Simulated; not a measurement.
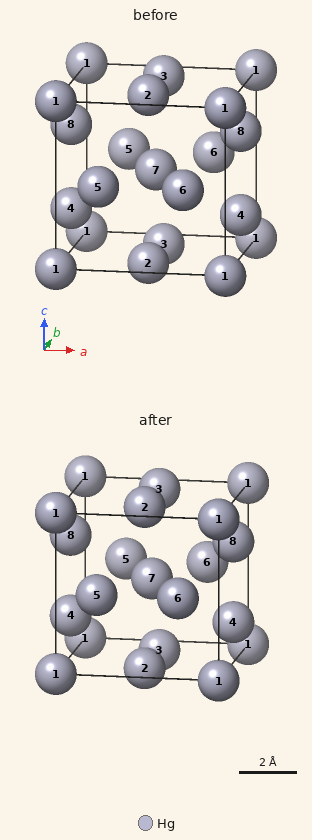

The structure of solid Hg (built on the database structure type) before (top) and after (bottom) a relaxation, at one scale.

Style: spheres-only. Shown: the cell of the calculation, slightly off an axis.

The calculation used an electronic-structure code, DFT, PBE-D3(BJ), plane waves, PAW.

Input
```yaml
crystal:
  lattice:
    - [6.13615816, 0.0, 0.0]
    - [0.0, 6.13615816, 0.0]
    - [0.0, 0.0, 6.13615816]
  atoms:
    - { symbol: Hg, position: [0.0, 0.0, 0.0] }
    - { symbol: Hg, position: [0.5, 0.25, 0.0] }
    - { symbol: Hg, position: [0.5, 0.75, 0.0] }
    - { symbol: Hg, position: [0.0, 0.5, 0.25] }
    - { symbol: Hg, position: [0.25, 0.0, 0.5] }
    - { symbol: Hg, position: [0.75, 0.0, 0.5] }
    - { symbol: Hg, position: [0.5, 0.5, 0.5] }
    - { symbol: Hg, position: [0.0, 0.5, 0.75] }
kpoints:
  mp_grid: { grid: [4, 4, 4] }
hamiltonian:
  xc: pbe
  dispersion: d3bj
scf:
  occupations: { method: fermi_dirac, width: 0.02 }
relax:
  f_tol: 0.005
  cell: {}
```

Command:
```bash
dft run input.yaml --threads 4 --pin off --max-ram 5529MiB --backend cpu --events-out ev --progress --plain --runs-dir out
```

### What changed between the two?

No atom moves by more than 0.005 Å relative to the cell. The volume changes by −11.4 %, with a = b = c 6.136 → 5.893 Å (−4.0 %). Among the contacts that change: Hg2–Hg3 3.068 → 2.946 Å. The space group stays Pm-3n (No. 223). Over 3 accepted moves (5 points after the start) the energy falls by 14.5 meV per atom. All forces vanish by symmetry, so only the cell relaxes. The pressure goes from −1.04 to 0.00 GPa. The line search rejected the trial step at point 3 of the run, counted from 0. At 1 point the geometry stayed and the basis and grid were re-selected for the new cell (energy shift of 1.1 meV per atom at most each time). The run took 18 s on 4 threads of Arm Neoverse V1, with other jobs on the host, peak memory 0.78 GiB.
